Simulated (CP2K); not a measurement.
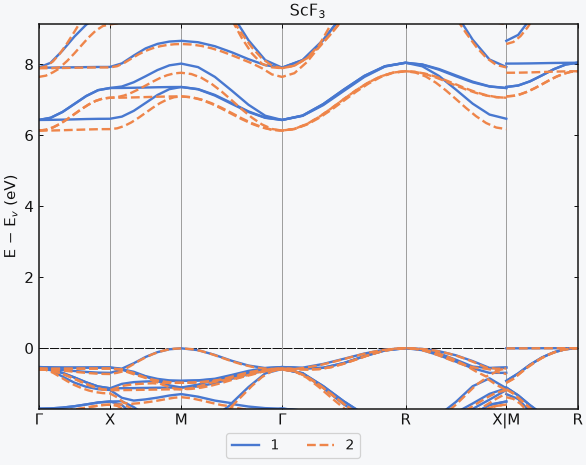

Band structures of ScF₃, space group Pm-3m (No. 221), 4 atoms in the cell (cubic a = 4.012 Å), by two methods on the same cell. Each is counted from its own valence-band top.

Q: Which curve is which? The methods: LDA, TB-mBJ.

A: 1 is TB-mBJ; 2 is LDA. TB-mBJ gives a gap of 6.43 eV along the path and LDA gives a gap of 6.13 eV along the path.

Settings. TB-mBJ: POTENTIAL_UZH Sc GTH-PBE-q11, F GTH-PBE-q7; TZVP-MOLOPT-PBE-GTH basis, no spin polarisation, no spin-orbit coupling, 7×7×7 k mesh, Fermi-Dirac smearing of 0.01 eV (CP2K). LDA: GTH_POTENTIALS Sc GTH-PADE-q11, F GTH-PADE-q7; TZVP-MOLOPT-PBE-GTH basis, no spin polarisation, no spin-orbit coupling, 7×7×7 k mesh, Fermi-Dirac smearing of 0.05 eV (CP2K 2026.2).

The basis of atomic orbitals isn't converged, which shifts gaps and empty levels. TB-mBJ: this is a model potential without an energy functional, so only levels have meaning. TB-mBJ: the potentials were made for another functional. LDA, GGA and most meta-GGA functionals understate gaps.

Wall time of the runs with 4 atoms in the input: LDA band structure, 28 s; TB-mBJ band structure, 54 s. They ran on 2 threads of Arm Neoverse V1. Launch command: `OMP_NUM_THREADS=2 cp2k.psmp -i scf3_bands.inp -o scf3_bands.out`. This isn't a like-for-like benchmark. The hosts were shared with other jobs.
